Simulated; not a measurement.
System: BN, space group Fmm2 (No. 42).

Starting cell:
```yaml
crystal:
  lattice:
    - [0.00000, 3.49532, 2.16609]
    - [1.25163, 0.00000, 2.16609]
    - [1.25163, 3.49532, 0.00000]
  atoms:
    - { symbol: B, position: [0.00005, 0.00005, 0.99995] }
    - { symbol: N, position: [0.66665, 0.66665, 0.33335] }
```

Computed with an electronic-structure code: one atom of a crystal moved over a plane, all else fixed, by plane-wave density functional theory with PAW datasets, free energies less that of the undisturbed cell. Level: PBEsol, no spin polarisation.

wave cutoff 420 eV; k mesh 12×12×12; occupations Gaussian; smearing width 0.05 eV; k shift (0, 0, 0) (mesh steps); start as given; moved atom 1; direction 1 (0.7071, 0.7071, 0) (Cartesian unit vector); direction 2 (0, 0, 1) (Cartesian unit vector).

Predict the map of the energy change over displacement d2 and displacement d1. The grid: displacement d2 −0.2, −0.1, 0, 0.1, 0.2 Å; displacement d1 −0.2, −0.1, 0, 0.1, 0.2 Å.

At the origin the energy is lower than all eight neighbouring grid points, so a minimum lies at or close to the given structure. The energy change is least, 0.00 eV/cell, at displacement d2 of 0 Å and displacement d1 of 0 Å, and largest, 1.45 eV/cell, at displacement d2 of 0.2 Å and displacement d1 of −0.2 Å (and at equivalent points). Near the origin the softest direction lies along displacement d1; the curvature across the valley is 1.5 times that along it.

Energy change (eV/cell); rows displacement d1 (Å), columns displacement d2 (Å):
|  | −0.2 | −0.1 | 0 | 0.1 | 0.2 |
| --- | --- | --- | --- | --- | --- |
| −0.2 | 1.27 | 0.63 | 0.53 | 0.85 | 1.45 |
| −0.1 | 1.10 | 0.34 | 0.14 | 0.35 | 0.86 |
| 0 | 1.05 | 0.23 | 0.00 | 0.19 | 0.66 |
| 0.1 | 1.10 | 0.34 | 0.14 | 0.35 | 0.86 |
| 0.2 | 1.27 | 0.63 | 0.53 | 0.85 | 1.45 |

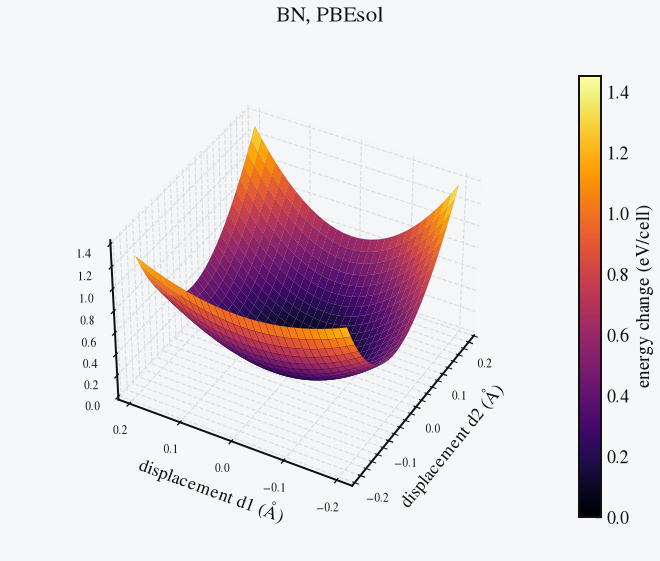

Limits of the calculation: reference crystal is not relaxed.

Run times: 14 of the runs behind this (PBEsol single point; inputs of 2 atoms) took 3.9 to 12 s of wall time each (median 11 s), on one thread of Arm Neoverse V2. Launch command: `dft run input.yaml --threads 1 --pin off --max-ram 2560MiB --backend cpu --events-out ev --progress --plain --runs-dir out`. The hosts were shared, so the times are rough. The program was a development build.
